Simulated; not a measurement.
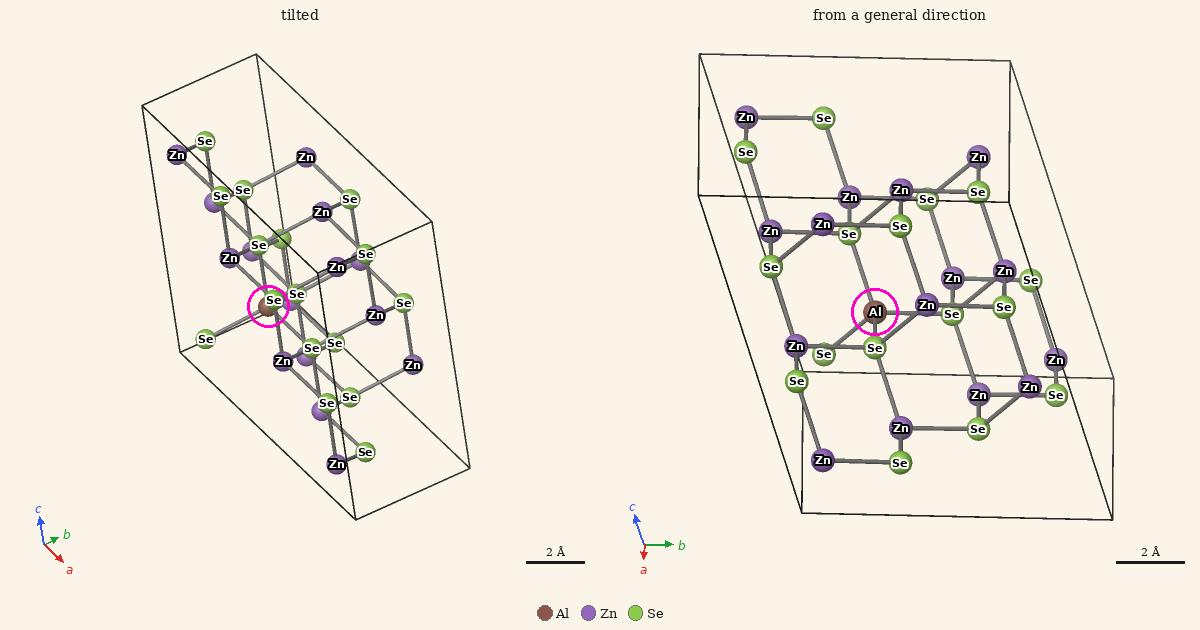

Drawn in the ball-and-stick manner and seen slightly off an axis and from a general direction. The lines enclose the supercell; boundary atoms appear with their images. The host is ZnSe, in a cell of 32 sites, and the cell is neutral. A ring marks the defect's site.

Which defect is modelled here, and what are its neighbours?

Aluminium on a zinc site (a substitutional impurity). It is bonded to four Se in a tetrahedral arrangement at about 2.5 Å.

The atoms were relaxed in the host's cell with the program, DFT PBE, scalar-relativistic, plane waves, PAW.

The PBE relaxation behind this (32 atoms in its input) took 3.7 min of wall time on 8 threads of Arm Neoverse V1, with a peak memory of 3.9 GiB. The machine was shared with other jobs. The program was a development build.
